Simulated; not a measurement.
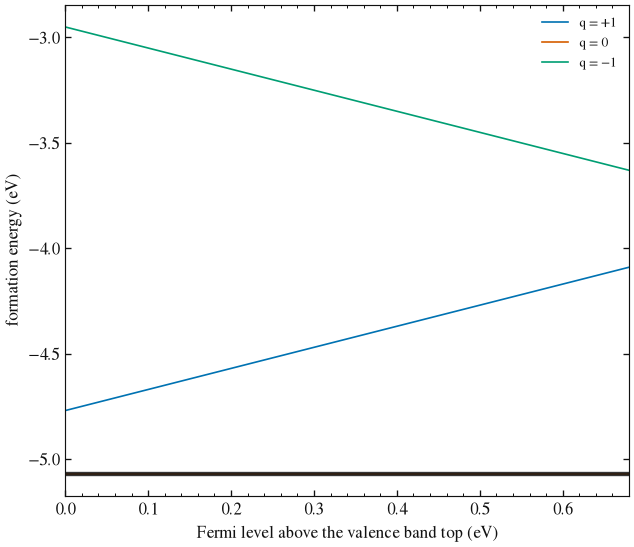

The plot gives the computed formation energy of each charge state against the Fermi level for substitution (removed Sn, added Zr) in SnO₂. The thick line follows the lowest charge state; the axis spans the host's computed gap.

Cell as given: a = 4.827 Å, b = 4.828 Å, c = 3.238 Å, α = 90.00°, β = 90.00°, γ = 90.00°; 6 atoms.

Method: charge states of a point defect in a periodic supercell, each relaxed, energies over the elements' standard states with the Fermi level at the host's valence band top, point-charge and potential alignment terms added, no band filling term, levels over that top; plane waves with PAW datasets; energies extrapolated to zero smearing. Level: PBE, allowed.

```
                   setting                                               value
   host atoms in supercell                                                  48
               wave cutoff                                              420 eV
                    k mesh                                               2×2×2
               occupations                                            Gaussian
            smearing width                                             0.01 eV
                   k shift                        (0.5, 0.5, 0.5) (mesh steps)
        start displacement                                                 0 Å
               defect kind                                        substitution
           removed element                                                  Sn
             added element                                                  Zr
              defect place  (0.5, 0.5, 0.5) (fraction of the host cell vector)
                  host gap                                             0.68 eV
static dielectric xx yy zz                                (14.03, 14.03, 10.9)
```

### Where do the charge transition levels lie?

Of the charges run, 0 is the lowest at every Fermi level in the gap, so no transition level between them lies inside it.

### Which charge is stable in p-type, intrinsic and n-type conditions?

Of the charges run, the lowest is 0 at the valence band top, 0 at mid-gap and 0 at the conduction band bottom, 0.68 eV higher.

### What is the formation energy at mid-gap?

With the Fermi level at mid-gap the formation energy is −5.1 eV against the elements' standard states.

Caveats: charged cell in a neutralising background; coarse k mesh; fractional moment from partly filled bands; narrow smearing for a metal; small supercell; symmetry that the supercell leaves at the site kept.

Wall-clock times with 48 atoms in the input: PBE single point, 14 s; PBE relaxation (3 runs), 72 s to 3.1 min each. They ran on 4 threads of Arm Neoverse V1. Launch command: `dft run input.yaml --threads 4 --pin off --max-ram 6144MiB --backend cpu --events-out ev --progress --plain --runs-dir out`. This isn't a like-for-like benchmark. The machines were shared with other jobs. The program was a development build.
